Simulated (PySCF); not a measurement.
Au: band-structure run (part 2 of 2)

The same run, continued: Au (Fm-3m, 1 atom in the cell); Kohn-Sham DFT of a periodic cell in Gaussian orbitals, r2SCAN, DZVP-MOLOPT-SR/GTH-PBE, no spin polarisation (PySCF 2.14.0); 4×4×4 k-mesh, fermi-dirac of 0.05 eV. The structure derives from an entry of the Crystallography Open Database. It belongs to a series of runs on one base structure; here: functional = r2SCAN.

Geometry of the input (Å; fractional positions):
```
0.0000  2.0350  2.0350
2.0350  0.0000  2.0350
2.0350  2.0350  0.0000
Au 0.0000  0.0000  0.0000
```

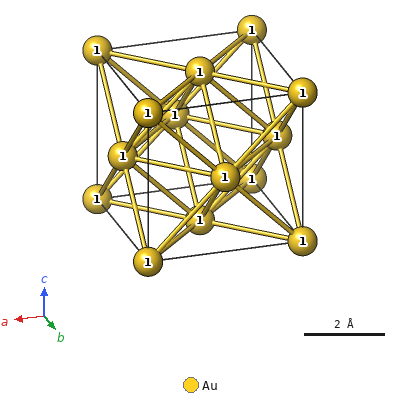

Fig. 1: The input geometry (ball-and-stick view of the cell 4 times as large as that of the calculation, set on its symmetry axes, seen at an oblique angle; atoms are numbered from 1 in the order of the input). An atom can appear more than once, as a periodic image.

Output, continued:
```
k-points in IBZ                         weights
  0:  0.000000,  0.000000,  0.000000    1/64
  1:  0.000000,  0.000000,  0.250000    1/64
  2:  0.000000,  0.000000,  0.500000    1/64
  3:  0.000000,  0.000000,  0.750000    1/64
  4: -0.000000,  0.250000,  0.000000    1/64
  5:  0.000000,  0.250000,  0.250000    1/64
  6:  0.000000,  0.250000,  0.500000    1/64
  7:  0.000000,  0.250000,  0.750000    1/64
  8: -0.000000,  0.500000,  0.000000    1/64
  9: -0.000000,  0.500000,  0.250000    1/64
 10:  0.000000,  0.500000,  0.500000    1/64
 11:  0.000000,  0.500000,  0.750000    1/64
 12: -0.000000,  0.750000,  0.000000    1/64
 13: -0.000000,  0.750000,  0.250000    1/64
 14:  0.000000,  0.750000,  0.500000    1/64
 15:  0.000000,  0.750000,  0.750000    1/64
 16:  0.250000, -0.000000, -0.000000    1/64
 17:  0.250000,  0.000000,  0.250000    1/64
 18:  0.250000,  0.000000,  0.500000    1/64
 19:  0.250000,  0.000000,  0.750000    1/64
 20:  0.250000,  0.250000,  0.000000    1/64
 21:  0.250000,  0.250000,  0.250000    1/64
 22:  0.250000,  0.250000,  0.500000    1/64
 23:  0.250000,  0.250000,  0.750000    1/64
 24:  0.250000,  0.500000,  0.000000    1/64
 25:  0.250000,  0.500000,  0.250000    1/64
 26:  0.250000,  0.500000,  0.500000    1/64
 27:  0.250000,  0.500000,  0.750000    1/64
 28:  0.250000,  0.750000,  0.000000    1/64
 29:  0.250000,  0.750000,  0.250000    1/64
 30:  0.250000,  0.750000,  0.500000    1/64
 31:  0.250000,  0.750000,  0.750000    1/64
 32:  0.500000, -0.000000, -0.000000    1/64
 33:  0.500000, -0.000000,  0.250000    1/64
 34:  0.500000,  0.000000,  0.500000    1/64
 35:  0.500000,  0.000000,  0.750000    1/64
 36:  0.500000,  0.250000, -0.000000    1/64
 37:  0.500000,  0.250000,  0.250000    1/64
 38:  0.500000,  0.250000,  0.500000    1/64
 39:  0.500000,  0.250000,  0.750000    1/64
 40:  0.500000,  0.500000,  0.000000    1/64
 41:  0.500000,  0.500000,  0.250000    1/64
 42:  0.500000,  0.500000,  0.500000    1/64
 43:  0.500000,  0.500000,  0.750000    1/64
 44:  0.500000,  0.750000,  0.000000    1/64
 45:  0.500000,  0.750000,  0.250000    1/64
 46:  0.500000,  0.750000,  0.500000    1/64
 47:  0.500000,  0.750000,  0.750000    1/64
 48:  0.750000, -0.000000, -0.000000    1/64
 49:  0.750000, -0.000000,  0.250000    1/64
 50:  0.750000,  0.000000,  0.500000    1/64
 51:  0.750000,  0.000000,  0.750000    1/64
 52:  0.750000,  0.250000, -0.000000    1/64
 53:  0.750000,  0.250000,  0.250000    1/64
 54:  0.750000,  0.250000,  0.500000    1/64
 55:  0.750000,  0.250000,  0.750000    1/64
 56:  0.750000,  0.500000,  0.000000    1/64
 57:  0.750000,  0.500000,  0.250000    1/64
 58:  0.750000,  0.500000,  0.500000    1/64
 59:  0.750000,  0.500000,  0.750000    1/64
 60:  0.750000,  0.750000,  0.000000    1/64
 61:  0.750000,  0.750000,  0.250000    1/64
 62:  0.750000,  0.750000,  0.500000    1/64
 63:  0.750000,  0.750000,  0.750000    1/64

******** <class 'pyscf.scf.hf.SmearingKsymAdaptedKRKS_Scanner'> ********
method = SmearingKsymAdaptedKRKS_Scanner
initial guess = minao
damping factor = 0
level_shift factor = 0
DIIS = <class 'pyscf.scf.diis.CDIIS'>
diis_start_cycle = 1
diis_space = 8
diis_damp = 0
SCF conv_tol = 1e-07
SCF conv_tol_grad = None
SCF max_cycles = 60
direct_scf = True
direct_scf_tol = 1e-13

******** PBC SCF flags ********
N kpts (BZ) = 64
N kpts (IBZ) = 64
Exchange divergence treatment (exxdiv) = ewald
    madelung (= occupied orbital energy shift) = 0.14902976196759388
    Total energy shift due to Ewald probe charge = -1/2 * Nelec*madelung = -0.819663690822
DF object = <pyscf.pbc.df.fft.FFTDF object>
XC functionals = r2scan
small_rho_cutoff = 0
Uniform grid, mesh = [25 25 25]
Set gradient conv threshold to 0.000316228
nelec by numeric integration = 11.000000197040228
init E= -32.9200865570147
    sigma = 0.00183747  Optimized mu = 0.643223186363  entropy = 0.159095066724
nelec by numeric integration = 11.000000000000002
    Total E(T) = -32.8710342524587  Free energy = -32.871326584871  E0 = -32.8711804186648
cycle= 1 E= -32.8710342524587  delta_E= 0.0491  |g|= 1.41  |ddm|= 20.3
    sigma = 0.00183747  Optimized mu = 0.609370113261  entropy = 0.129911285758
nelec by numeric integration = 10.999999999999991
    Total E(T) = -32.878262543185  Free energy = -32.8785012512753  E0 = -32.8783818972301
cycle= 2 E= -32.878262543185  delta_E= -0.00723  |g|= 1.13  |ddm|=   18
    sigma = 0.00183747  Optimized mu = 0.632281976148  entropy = 0.101414542997
nelec by numeric integration = 10.999999999999998
    Total E(T) = -32.8903155509806  Free energy = -32.8905018971609  E0 = -32.8904087240707
cycle= 3 E= -32.8903155509806  delta_E= -0.0121  |g|= 0.0102  |ddm|= 7.67
    sigma = 0.00183747  Optimized mu = 0.632144349246  entropy = 0.0974692612065
nelec by numeric integration = 10.999999999999998
    Total E(T) = -32.890324241135  Free energy = -32.8905033379784  E0 = -32.8904137895567
cycle= 4 E= -32.890324241135  delta_E= -8.69e-06  |g|= 0.00213  |ddm|= 0.0783
    sigma = 0.00183747  Optimized mu = 0.632100750383  entropy = 0.0975940455679
nelec by numeric integration = 10.999999999999998
    Total E(T) = -32.890324050034  Free energy = -32.8905033761649  E0 = -32.8904137130994
cycle= 5 E= -32.890324050034  delta_E= 1.91e-07  |g|= 9.39e-05  |ddm|= 0.0166
    sigma = 0.00183747  Optimized mu = 0.632102952951  entropy = 0.0975838352228
nelec by numeric integration = 10.999999999999998
    Total E(T) = -32.8903240688617  Free energy = -32.8905033762314  E0 = -32.8904137225466
cycle= 6 E= -32.8903240688617  delta_E= -1.88e-08  |g|= 3.19e-06  |ddm|= 0.000701
    sigma = 0.00183747  Optimized mu = 0.632102863784  entropy = 0.0975841979364
nelec by numeric integration = 10.999999999999996
    Total E(T) = -32.8903240681952  Free energy = -32.8905033762314  E0 = -32.8904137222133
Extra cycle  E= -32.8903240681952  delta_E= 6.66e-10  |g|= 2.03e-06  |ddm|= 3.82e-05
converged SCF energy = -32.8903240681952
ASE energy = -894.99130454 eV
levels (eV)
k  0.0000  0.0000  0.0000   5.750 11.566 11.566 11.566 13.131 13.131 40.885 40.885 40.885 66.141 66.141
k  0.0000  0.0000  0.2500   7.623 11.370 11.846 11.846 13.348 13.348 28.739 38.720 38.720 47.054 58.400
k  0.0000  0.0000  0.5000   8.611 11.479 11.479 14.504 14.504 15.230 19.434 36.442 36.442 53.310 53.310
k  0.0000  0.0000  0.7500   7.623 11.370 11.846 11.846 13.348 13.348 28.739 38.720 38.720 47.054 58.400
k -0.0000  0.2500  0.0000   7.623 11.370 11.846 11.846 13.348 13.348 28.739 38.720 38.720 47.054 58.400
k  0.0000  0.2500  0.2500   8.300 10.363 12.177 12.906 12.906 13.738 33.375 33.375 34.472 38.865 39.383
k  0.0000  0.2500  0.5000   9.585 10.592 11.854 12.799 14.608 17.425 22.163 29.035 31.828 38.696 53.740
k  0.0000  0.2500  0.7500   9.836 10.964 11.275 12.485 13.221 16.133 25.562 27.313 36.828 40.560 50.844
k -0.0000  0.5000  0.0000   8.611 11.479 11.479 14.504 14.504 15.230 19.434 36.442 36.442 53.310 53.310
k -0.0000  0.5000  0.2500   9.585 10.592 11.854 12.799 14.608 17.425 22.163 29.035 31.828 38.696 53.740
k  0.0000  0.5000  0.5000   8.942 9.350 14.398 14.899 14.899 17.257 22.155 28.405 28.405 39.480 44.154
k  0.0000  0.5000  0.7500   9.585 10.592 11.854 12.799 14.608 17.425 22.163 29.035 31.828 38.696 53.740
k -0.0000  0.7500  0.0000   7.623 11.370 11.846 11.846 13.348 13.348 28.739 38.720 38.720 47.054 58.400
k -0.0000  0.7500  0.2500   9.836 10.964 11.275 12.485 13.221 16.133 25.562 27.313 36.828 40.560 50.844
k  0.0000  0.7500  0.5000   9.585 10.592 11.854 12.799 14.608 17.425 22.163 29.035 31.828 38.696 53.740
k  0.0000  0.7500  0.7500   8.300 10.363 12.177 12.906 12.906 13.738 33.375 33.375 34.472 38.865 39.383
k  0.2500 -0.0000 -0.0000   7.623 11.370 11.846 11.846 13.348 13.348 28.739 38.720 38.720 47.054 58.400
k  0.2500  0.0000  0.2500   8.300 10.363 12.177 12.906 12.906 13.738 33.375 33.375 34.472 38.865 39.383
k  0.2500  0.0000  0.5000   9.585 10.592 11.854 12.799 14.608 17.425 22.163 29.035 31.828 38.696 53.740
k  0.2500  0.0000  0.7500   9.836 10.964 11.275 12.485 13.221 16.133 25.562 27.313 36.828 40.560 50.844
k  0.2500  0.2500  0.0000   8.300 10.363 12.177 12.906 12.906 13.738 33.375 33.375 34.472 38.865 39.383
k  0.2500  0.2500  0.2500   7.623 11.370 11.846 11.846 13.348 13.348 28.739 38.720 38.720 47.054 58.400
k  0.2500  0.2500  0.5000   9.836 10.964 11.275 12.485 13.221 16.133 25.562 27.313 36.828 40.560 50.844
k  0.2500  0.2500  0.7500   9.585 10.592 11.854 12.799 14.608 17.425 22.163 29.035 31.828 38.696 53.740
k  0.2500  0.5000  0.0000   9.585 10.592 11.854 12.799 14.608 17.425 22.163 29.035 31.828 38.696 53.740
k  0.2500  0.5000  0.2500   9.836 10.964 11.275 12.485 13.221 16.133 25.562 27.313 36.828 40.560 50.844
k  0.2500  0.5000  0.5000   9.585 10.592 11.854 12.799 14.608 17.425 22.163 29.035 31.828 38.696 53.740
k  0.2500  0.5000  0.7500   10.138 11.032 11.032 12.954 14.901 21.076 23.058 23.058 26.618 43.080 55.759
k  0.2500  0.7500  0.0000   9.836 10.964 11.275 12.485 13.221 16.133 25.562 27.313 36.828 40.560 50.844
k  0.2500  0.7500  0.2500   9.585 10.592 11.854 12.799 14.608 17.425 22.163 29.035 31.828 38.696 53.740
k  0.2500  0.7500  0.5000   10.138 11.032 11.032 12.954 14.901 21.076 23.058 23.058 26.618 43.080 55.759
k  0.2500  0.7500  0.7500   9.585 10.592 11.854 12.799 14.608 17.425 22.163 29.035 31.828 38.696 53.740
k  0.5000 -0.0000 -0.0000   8.611 11.479 11.479 14.504 14.504 15.230 19.434 36.442 36.442 53.310 53.310
k  0.5000 -0.0000  0.2500   9.585 10.592 11.854 12.799 14.608 17.425 22.163 29.035 31.828 38.696 53.740
k  0.5000  0.0000  0.5000   8.942 9.350 14.398 14.899 14.899 17.257 22.155 28.405 28.405 39.480 44.154
k  0.5000  0.0000  0.7500   9.585 10.592 11.854 12.799 14.608 17.425 22.163 29.035 31.828 38.696 53.740
k  0.5000  0.2500 -0.0000   9.585 10.592 11.854 12.799 14.608 17.425 22.163 29.035 31.828 38.696 53.740
k  0.5000  0.2500  0.2500   9.836 10.964 11.275 12.485 13.221 16.133 25.562 27.313 36.828 40.560 50.844
k  0.5000  0.2500  0.5000   9.585 10.592 11.854 12.799 14.608 17.425 22.163 29.035 31.828 38.696 53.740
k  0.5000  0.2500  0.7500   10.138 11.032 11.032 12.954 14.901 21.076 23.058 23.058 26.618 43.080 55.759
Mulliken charges [-0.]
nelec by numeric integration = 10.999999999999996
k  0.0000  0.0000  0.0000      5.750   11.566   11.566   11.566   13.131   13.131   40.885   40.885   40.885   66.141   66.141   66.141
k  0.1000  0.0000  0.1000      6.199   11.319   11.793   11.793   12.867   13.244   39.008   39.008   39.843   46.329   61.004   61.005
k  0.2000  0.0000  0.2000      7.509   10.711   12.305   12.447   12.447   13.546   35.244   35.244   36.575   40.064   44.629   59.801
k  0.3000  0.0000  0.3000      8.894   10.033   12.485   13.423   13.423   13.936   31.453   31.688   31.688   37.128   39.215   60.985
k  0.4000  0.0000  0.4000      9.061    9.532   14.268   14.431   14.431   14.862   25.559   29.221   29.221   38.619   39.362   62.678
k  0.5000  0.0000  0.5000      8.942    9.350   14.398   14.899   14.899   17.257   22.155   28.405   28.405   39.480   44.154   63.454
k  0.5000  0.1250  0.6250      9.431    9.775   13.036   13.800   14.900   19.637   21.577   26.391   27.198   40.375   45.905   64.310
k  0.5000  0.2500  0.7500     10.138   11.032   11.032   12.954   14.901   21.076   23.058   23.058   26.618   43.080   55.759   55.759
k  0.3750  0.3750  0.7500      9.618   10.289   12.434   13.448   14.410   20.436   21.287   24.253   30.845   39.409   57.860   60.251
k  0.3125  0.3125  0.6250     10.054   10.941   11.463   12.830   13.865   18.115   24.144   24.183   33.634   40.448   55.355   57.744
k  0.2500  0.2500  0.5000      9.836   10.964   11.275   12.485   13.221   16.133   25.562   27.313   36.828   40.560   50.844   56.449
k  0.1875  0.1875  0.3750      8.570   10.893   11.704   12.470   12.581   14.565   28.618   30.648   39.508   43.007   47.623   58.337
k  0.1250  0.1250  0.2500      7.125   11.121   11.918   12.044   12.704   13.511   33.280   34.348   40.707   46.049   51.315   64.434
k  0.0625  0.0625  0.1250      6.095   11.427   11.690   11.724   12.999   13.162   38.635   38.892   40.903   49.160   60.646   67.367
k  0.0000  0.0000  0.0000      5.750   11.566   11.566   11.566   13.131   13.131   40.885   40.885   40.885   66.141   66.141   66.141
k  0.1000  0.1000  0.1000      6.081   11.453   11.689   11.689   13.085   13.085   37.768   40.419   40.419   49.542   63.553   63.553
k  0.2000  0.2000  0.2000      7.039   11.292   11.864   11.864   13.150   13.150   31.449   39.344   39.344   46.591   60.285   60.285
k  0.3000  0.3000  0.3000      8.121   11.725   11.763   11.763   13.639   13.639   26.261   38.081   38.081   48.031   56.588   56.588
k  0.4000  0.4000  0.4000      8.561   11.564   11.564   13.500   14.241   14.241   21.917   36.935   36.935   51.050   54.081   54.081
k  0.5000  0.5000  0.5000      8.611   11.479   11.479   14.504   14.504   15.230   19.434   36.442   36.442   53.310   53.310   54.139
k  0.5312  0.4375  0.5312      8.854   11.328   11.664   13.361   14.470   16.639   19.407   34.813   35.759   41.724   54.171   59.142
k  0.5625  0.3750  0.5625      9.452   10.988   12.179   12.273   14.387   18.510   19.439   30.498   34.153   39.712   56.210   58.122
k  0.5938  0.3125  0.5938      9.803   10.697   11.890   12.883   14.317   19.545   20.637   26.406   32.341   39.720   58.489   58.724
k  0.6250  0.2500  0.6250      9.618   10.289   12.434   13.448   14.410   20.436   21.287   24.253   30.845   39.409   57.860   60.251
k  0.5625  0.2500  0.6875      9.900   10.400   11.909   13.217   14.694   20.626   21.738   24.189   28.316   41.525   54.399   59.777
k  0.5000  0.2500  0.7500     10.138   11.032   11.032   12.954   14.901   21.076   23.058   23.058   26.618   43.080   55.759   55.759
k  0.5000  0.3000  0.7000     10.261   10.746   11.181   12.986   14.662   20.189   21.976   24.893   27.822   42.363   56.897   57.092
k  0.5000  0.3500  0.6500     10.099   10.589   11.631   12.713   14.379   19.561   20.124   28.188   30.063   40.948   57.601   60.201
k  0.5000  0.4000  0.6000      9.377   11.005   12.102   12.395   14.399   18.249   19.397   32.092   32.746   40.029   56.216   59.216
k  0.5000  0.4500  0.5500      8.819   11.347   11.639   13.459   14.475   16.503   19.410   35.308   35.594   42.132   54.124   59.474
k  0.5000  0.5000  0.5000      8.611   11.479   11.479   14.504   14.504   15.230   19.434   36.442   36.442   53.310   53.310   54.139
k  0.4750  0.4750  0.5500      8.768   11.381   11.598   13.620   14.482   16.285   19.415   35.454   35.994   43.087   53.874   59.505
k  0.4500  0.4500  0.6000      9.193   11.130   11.940   12.658   14.424   17.754   19.398   32.271   34.857   39.971   55.316   58.309
k  0.4250  0.4250  0.6500      9.674   10.864   11.990   12.451   14.352   19.147   19.653   28.789   33.420   39.689   57.139   58.209
k  0.4000  0.4000  0.7000      9.789   10.625   11.957   13.022   14.315   19.671   20.983   25.693   32.003   39.702   58.903   58.971
k  0.3750  0.3750  0.7500      9.618   10.289   12.434   13.448   14.410   20.436   21.287   24.253   30.845   39.409   57.860   60.251
k  0.6250  0.2500  0.6250      9.618   10.289   12.434   13.448   14.410   20.436   21.287   24.253   30.845   39.409   57.860   60.251
k  0.5833  0.1667  0.5833      9.312    9.775   13.318   13.902   14.676   19.535   21.511   25.491   29.482   39.008   47.738   61.889
k  0.5417  0.0833  0.5417      9.053    9.449   14.260   14.298   14.843   18.032   22.001   27.395   28.664   40.288   41.323   63.043
k  0.5000  0.0000  0.5000      8.942    9.350   14.398   14.899   14.899   17.257   22.155   28.405   28.405   39.480   44.154   63.454
```

Key numbers:

- outcome: converged
- space group (tolerance 0.01 Å): Fm-3m (225)
- electrons treated: 11
- free energy: −894.9962 eV
- total energy: −894.9913 eV
- Fermi energy: 17.200 eV
- gap on the k-point mesh: none (metallic)
- wall time: 2 min (CPU time 7.4 min)
- peak memory: 5.5 GiB

Points of doubt noted for this run: coarse mesh. Spin–orbit coupling is left out, which matters for Au. The k-point mesh may be coarse for a cell of this size, so the results may not be converged.

Hardware: 4 threads of AMD EPYC 7R13 (Zen 3). The host was shared with other jobs.
